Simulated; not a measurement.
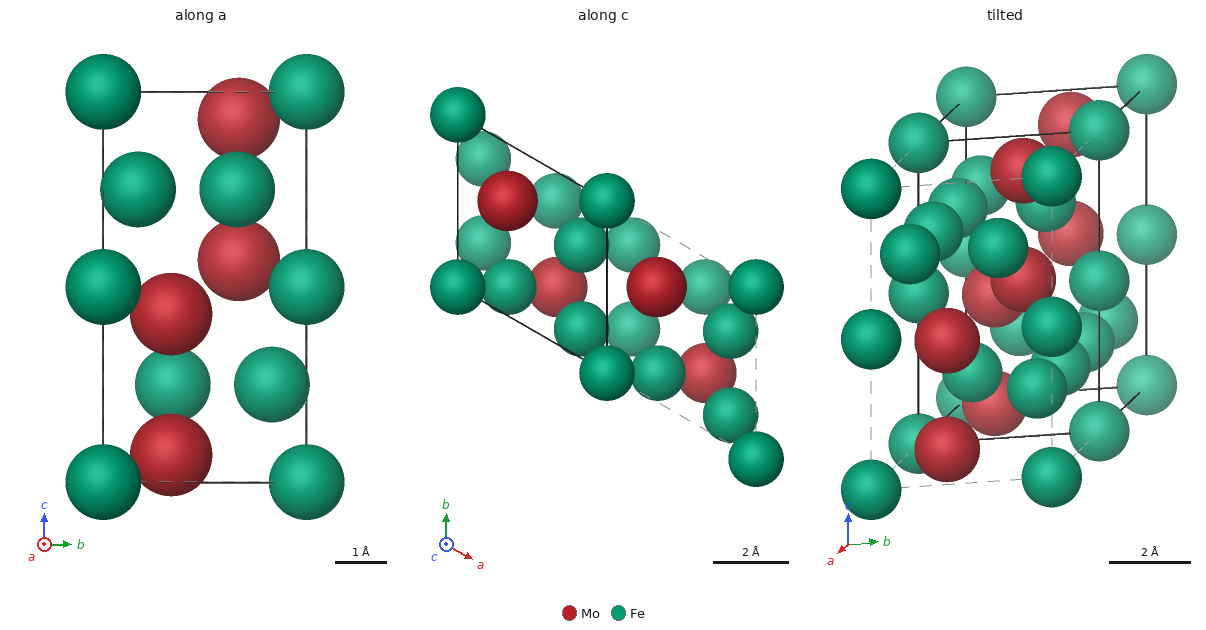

Spheres-only drawing of the structure, looking along the a axis, along the c axis and slightly off an axis. The picture spans 2×1×1 cells, one conventional unit cell being drawn with solid lines. Cell: a = 4.624 Å, b = 4.624 Å, c = 7.685 Å, α = 90.00°, β = 90.00°, γ = 120.00°.

State composition, symmetry and coordination.

- Chemical formula Fe2Mo.
- Its lattice is primitive hexagonal, its space group P6_3/mmc (No. 194).
- Counting shared atoms by their share gives 8 Fe, 4 Mo, or 12 atoms.
- Mo bonds to twelve Fe and four Mo (about 2.7 to 2.8 Å to Fe, 2.8 to 2.9 Å to Mo). The Fe atoms are each bonded to six Mo and six Fe (about 2.7 to 2.8 Å to Mo, 2.3 to 2.4 Å to Fe).

The structure is an entry, possibly a prediction, of the Crystallography Open Database, scaled to 97.8 % of the listed volume; no relaxation was done. The program was used for an electronic-structure calculation on it.

The run behind this (12 atoms in its input) needed 5.6 min (wall time) on 4 threads (processor not recorded). The program was a development build.
